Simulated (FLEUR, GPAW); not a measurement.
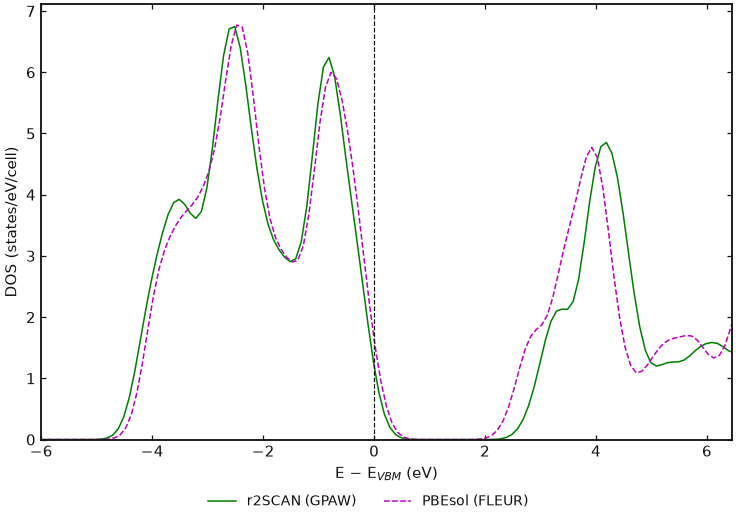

Total densities of states of BaTiO₃, space group R3m, 5 atoms in the primitive cell (a = 5.655 Å, c = 6.955 Å (hexagonal axes)), by two methods on the same cell. The DOS curves are built from the levels of the k mesh with Gaussians 0.55 eV wide, which also blur the band edges; ripples of that width can come from the mesh. Each is counted from its own valence-band top.

Question: What changes from one method to the other?

Answer: r2SCAN (GPAW) gives a gap of 2.80 eV and PBEsol (FLEUR) gives a gap of 2.45 eV.

Settings. r2SCAN (GPAW): GPAW PAW data sets (gpaw-data 1.2.1), no spin polarisation, no spin-orbit coupling, 6×6×6 k mesh, 650 eV cutoff, Fermi-Dirac smearing of 0.05 eV (GPAW). PBEsol (FLEUR): all-electron, no spin polarisation, no spin-orbit coupling, 7×7×7 k mesh, Fermi-Dirac smearing of 0.05 eV (FLEUR).

Gaps are the smallest over all k points computed. The two runs differ in program as well. LDA, GGA and most meta-GGA functionals understate gaps. An odd mesh through Γ misses points on the zone boundary, where band edges often lie. r2SCAN (GPAW): the PAW data sets were made with another functional.

Wall time with 5 atoms in the input: r2SCAN single point in GPAW, 2 min on one thread of Arm Neoverse V2. Time covers all that its run computed. The hosts were shared, so times are rough.
